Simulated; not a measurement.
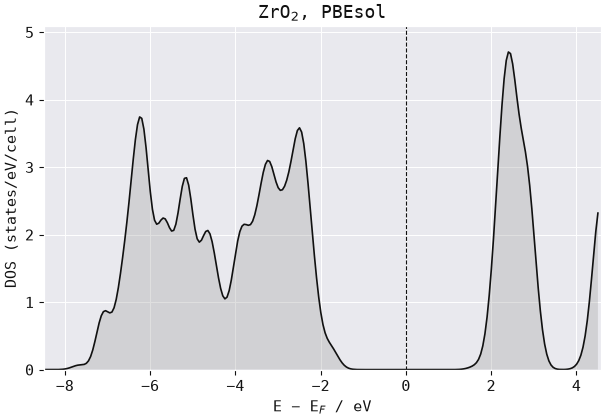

Describe the figure.

Density of states of ZrO2, space group Fm-3m, 3 atoms in the cell. Method: DFT, PBEsol, plane waves, PAW, no spin polarisation, 6×6×6 k mesh. Energies are counted from the Fermi level, put mid-gap where there is a gap. The curve is built from the levels of the k mesh with Gaussians 0.4 eV wide, which also blur the band edges.

There is a gap; over the k points computed it is 3.29 eV (indirect; the smallest direct gap is 3.71 eV). The upper group of valence states starts about 6.0 eV under the valence-band top (which lies at −1.6 eV on this axis), with a gap beneath it; it holds about 12 electrons a cell.

Time and hardware: the PBEsol single point behind this (3 atoms in its input) took 0.97 s of wall time on 4 threads of Arm Neoverse N1, with a peak memory of 0.28 GiB. The host was shared, and the program was a development build.
